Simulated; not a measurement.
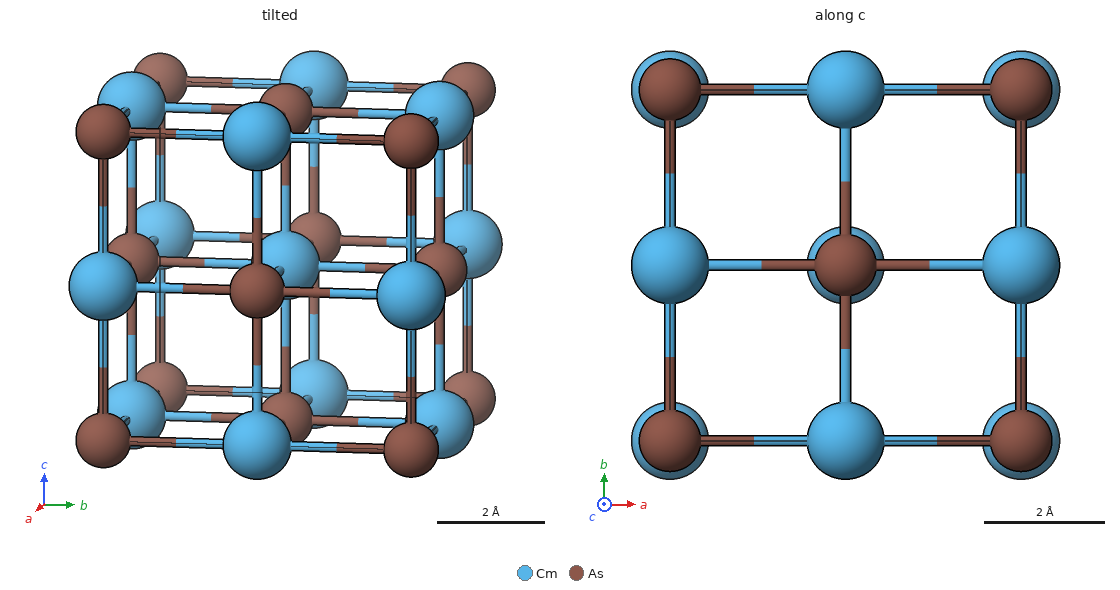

Crystal structure, ball-and-stick style, seen slightly off an axis and along the c axis. Atoms at the boundary of the conventional unit cell (the box) are drawn once for each face, edge or corner they touch.

**Find the formula by counting the atoms in the cell.**

CmAs. The cell holds 4 Cm, 4 As, counting shared atoms by their share.

**What space-group symmetry does the structure have?**

Fm-3m (No. 225), with Cm on 4b and As on 4a.

**Which textbook structure type do you recognise?**

Rock salt (NaCl type).

The structure comes from a structure as deposited in the Crystallography Open Database. Earlier steps of the study may have refined or changed the cell and positions. It went into a calculation with the program.

Run time: the run behind this (4 atoms in its input) took 3.4 min of wall time on 2 threads of AMD EPYC 7R43 (Zen 3), with a peak memory of 1.1 GiB. The host was shared, and the program was a development build.
